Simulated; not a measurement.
# Hf$_{8}$Si$_{8}$HO$_{32}$ (cell with a defect): what the fields show

The calculation's input:

```
crystal:
  lattice:
    - [0.0, 6.6454903778, -6.0144475068]
    - [-6.6454903778, 0.0, 6.0144475068]
    - [6.6454903778, 0.0, 6.0144475068]
  atoms:
    - { symbol: Hf, position: [0.5, 0.375, 0.375] }
    - { symbol: Hf, position: [0.0, 0.125, 0.625] }
    - { symbol: Hf, position: [0.5, 0.875, 0.875] }
    - { symbol: Hf, position: [0.0, 0.625, 0.125] }
    - { symbol: Hf, position: [0.5, 0.25, 0.75] }
    - { symbol: Hf, position: [0.0, 0.0, 0.0] }
    - { symbol: Hf, position: [0.5, 0.75, 0.25] }
    - { symbol: Hf, position: [0.0, 0.5, 0.5] }
    - { symbol: Si, position: [1.0, 0.875, 0.375] }
    - { symbol: Si, position: [0.5, 0.625, 0.625] }
    - { symbol: Si, position: [1.0, 0.375, 0.875] }
    - { symbol: Si, position: [0.5, 0.125, 0.125], spin: 0.143 }
    - { symbol: Si, position: [0.5, 1.0, 0.5], spin: 0.143 }
    - { symbol: Si, position: [0.0, 0.75, 0.75] }
    - { symbol: Si, position: [0.5, 0.5, 0.0] }
    - { symbol: Si, position: [0.0, 0.25, 0.25] }
    - { symbol: O, position: [0.3158051761, 0.8173684736, 0.3173684736], spin: 0.143 }
    - { symbol: O, position: [0.8158051761, 0.5673684736, 0.5673684736] }
    - { symbol: O, position: [0.3158051761, 0.3173684736, 0.8173684736] }
    - { symbol: O, position: [0.8158051761, 0.0673684736, 0.0673684736] }
    - { symbol: O, position: [0.0, 0.6923684736, 0.3765632975] }
    - { symbol: O, position: [0.5, 0.4423684736, 0.6265632975] }
    - { symbol: O, position: [0.0, 0.1923684736, 0.8765632975] }
    - { symbol: O, position: [0.5, 0.9423684736, 0.1265632975], spin: 0.143 }
    - { symbol: O, position: [0.1841948239, 0.2515632975, 0.2515632975] }
    - { symbol: O, position: [0.6841948239, 0.0015632975, 0.5015632975] }
    - { symbol: O, position: [0.1841948239, 0.7515632975, 0.7515632975] }
    - { symbol: O, position: [0.6841948239, 0.5015632975, 0.0015632975] }
    - { symbol: O, position: [0.0, 0.8765632975, 0.1923684736] }
    - { symbol: O, position: [0.5, 0.6265632975, 0.4423684736] }
    - { symbol: O, position: [1.0, 0.3765632975, 0.6923684736] }
    - { symbol: O, position: [0.5, 0.1265632975, 0.9423684736] }
    - { symbol: O, position: [0.1841948239, 0.0576315264, 0.5576315264] }
    - { symbol: O, position: [0.6841948239, 0.8076315264, 0.8076315264] }
    - { symbol: O, position: [0.1841948239, 0.5576315264, 0.0576315264] }
    - { symbol: O, position: [0.6841948239, 0.3076315264, 0.3076315264] }
    - { symbol: O, position: [1.0, 0.2484367025, 0.4326315264] }
    - { symbol: O, position: [0.5, 0.9984367025, 0.6826315264] }
    - { symbol: O, position: [0.0, 0.7484367025, 0.9326315264] }
    - { symbol: O, position: [0.5, 0.4984367025, 0.1826315264] }
    - { symbol: O, position: [0.8158051761, 0.8734367025, 0.3734367025] }
    - { symbol: O, position: [0.3158051761, 0.6234367025, 0.6234367025] }
    - { symbol: O, position: [0.8158051761, 0.3734367025, 0.8734367025] }
    - { symbol: O, position: [0.3158051761, 0.1234367025, 0.1234367025], spin: 0.143 }
    - { symbol: O, position: [0.5, 0.1826315264, 0.4984367025], spin: 0.143 }
    - { symbol: O, position: [0.0, 0.9326315264, 0.7484367025] }
    - { symbol: O, position: [0.5, 0.6826315264, 0.9984367025] }
    - { symbol: O, position: [0.0, 0.4326315264, 0.2484367025] }
    - { symbol: H, position: [0.4583333333, 0.0416666667, 0.2916666667], spin: 0.143 }
  host:
    lattice:
      - [-3.3227451889, 3.3227451889, 3.0072237534]
      - [3.3227451889, -3.3227451889, 3.0072237534]
      - [3.3227451889, 3.3227451889, -3.0072237534]
    atoms:
      - { symbol: Hf, position: [0.75, 0.25, 0.5] }
      - { symbol: Hf, position: [0.0, 0.0, 0.0] }
      - { symbol: Si, position: [0.25, 0.75, 0.5] }
      - { symbol: Si, position: [0.5, 0.5, 0.0] }
      - { symbol: O, position: [0.1347369472, 0.3189317711, 0.8158051761] }
      - { symbol: O, position: [0.0689317711, 0.753126595, 0.6841948239] }
      - { symbol: O, position: [0.503126595, 0.3189317711, 0.1841948239] }
      - { symbol: O, position: [0.0689317711, 0.3847369472, 0.3158051761] }
      - { symbol: O, position: [0.6152630528, 0.9310682289, 0.6841948239] }
      - { symbol: O, position: [0.6810682289, 0.8652630528, 0.1841948239] }
      - { symbol: O, position: [0.246873405, 0.9310682289, 0.3158051761] }
      - { symbol: O, position: [0.6810682289, 0.496873405, 0.8158051761] }
basis:
  ecutwfc: 420
  xc_grid: 2
kpoints:
  mp_grid: { grid: [2, 2, 2], shift: [0.5, 0.5, 0.5] }
hamiltonian:
  xc: pbe
scf:
  occupations: { method: gaussian, width: 0.01 }
output:
  forces: true
  stress: false
  eigenvalues: true
  populations: true
  charged_corrections:
    defect_position: [0.45833333, 0.04166667, 0.29166667]
    epsilon: [[12.6905, 0.0, 0.0], [0.0, 12.6905, 0.0], [0.0, 0.0, 12.4803]]
  write_density: true
  write_potential: true
  elf: true
  volumetric_format: npy
magnetization:
  spin_polarized: true
relax:
  adjacent_minimum: "off"
  f_tol: 0.025
  max_steps: 45
```

Command:

```sh
dft run input.yaml --threads 4 --pin off --max-ram 10240MiB --backend cpu --events-out ev --progress --plain --runs-dir out
```

The fields are those of the run's last geometry, not of the input's.

Spin-polarised.

Method: DFT PBE, scalar-relativistic, plane waves, PAW.

In a PAW calculation such maps are meaningful between the atoms, not at the nuclei.

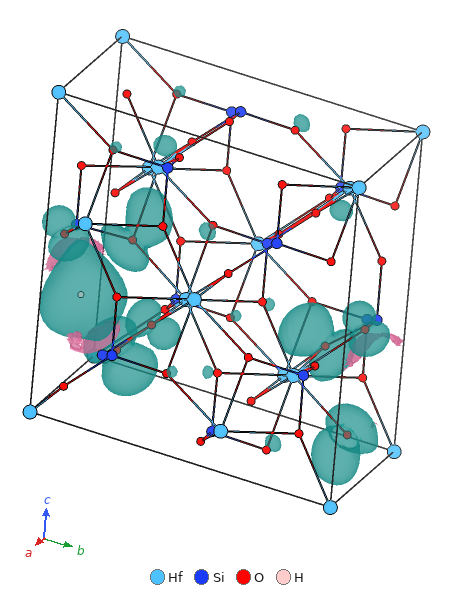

Figure 1. Isosurfaces of the spin density (up minus down) at +0.005 (teal) and −0.005 e/Å³ (pink), seen slightly off an axis. Sticks mark near contacts.

**Describe the spin distribution.**

The largest spin moments sit on H: +0.4 μB in one cell of 49 atoms, with smaller moments on other sites: O (up to +0.09 μB): with much of the spin spread outside that site. The cell of the calculation (49 atoms) carries 1.0 μB of net spin moment.

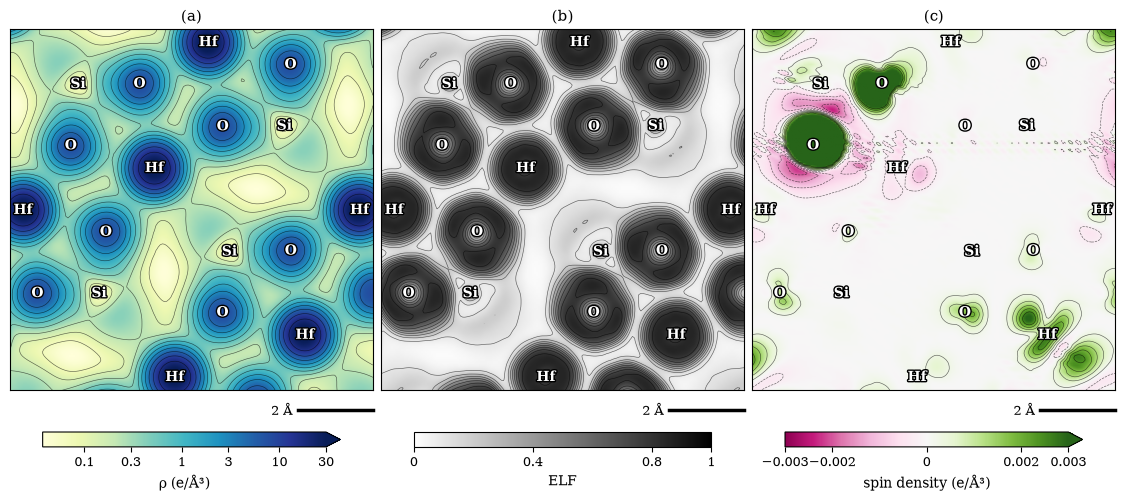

Figure 2. (a) valence pseudo-density; (b) ELF; (c) spin density (up minus down) on the (011̄) plane of the calculation cell.

**Read the bonding off the picture.**

- The section cuts through Hf, Si and O sites.
- Si–O (1.64 Å): ρ at the midpoint is about 1.2 e/Å³; the ELF peaks at about 0.85 between the atoms (a polar covalent bond).
- Hf–O (2.13 Å): the density is about 0.66 e/Å³ at the midpoint; the ELF peaks at about 0.85 in the valence shell of O, 0.6 Å from its nucleus, and drops to about 0.15 between the two atoms; no localised pair shows between them.
- Hf–O (2.25 Å): ρ is about 0.49 e/Å³ halfway; the ELF peaks at about 0.85 in the valence shell of O, 0.6 Å from its nucleus, and drops to about 0.15 between the two atoms: no shared electron pair shows on this line.
- Hf–O (2.27 Å): ρ at the midpoint is about 0.47 e/Å³; the ELF peaks at about 0.85 in the valence shell of O, 0.7 Å from its nucleus, and drops to about 0.15 between the two atoms; no shared electron pair shows on this line.
- Between the atoms the lowest density in this plane is 0.04 e/Å³.
- The features right at Hf lie inside the PAW spheres, where the map follows smoothed inner orbitals and isn't to be read closely.

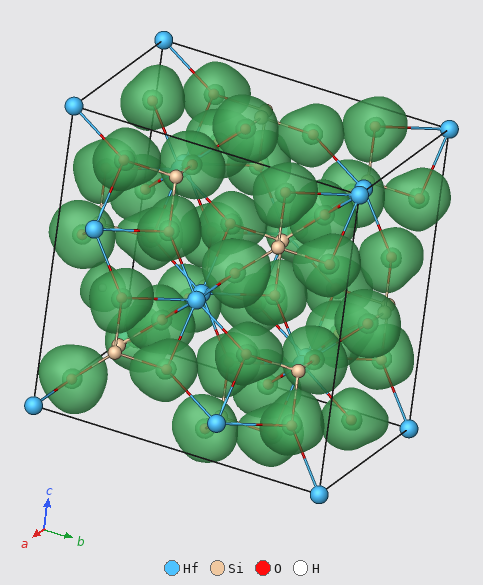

Figure 3. Isosurface of the electron localisation function at 0.6 (green), seen slightly off an axis. Only the valence region is drawn (cores and ρ < 0.01 e/Å³ removed). Sticks mark near contacts.

**What do the ELF domains correspond to?**

The surface consists of one region around a hydrogen nucleus and 32 regions on O in which the atom's valence shell and bonds are merged, counted in one cell of 49 atoms. Any copies at cell faces, edges or corners count once.


Si–O (1.63 Å): the ELF peaks at about 0.85 between the atoms; a polar covalent bond. Si–H (1.89 Å): the ELF climbs to about 1 towards the hydrogen, as it does in any bond to H.

**Metal or insulator at this level of theory?**

It is gapped, with a Kohn–Sham gap of 1.5 eV on the k-point mesh (the band edges may lie off the mesh, which would make the gap smaller).

The PBE relaxation behind this (49 atoms in its input) took 5.7 min of wall time on 4 threads of Intel Xeon Platinum 8375C (Ice Lake), with a peak memory of 3.1 GiB. The machine was shared with other jobs. The program was a development build.
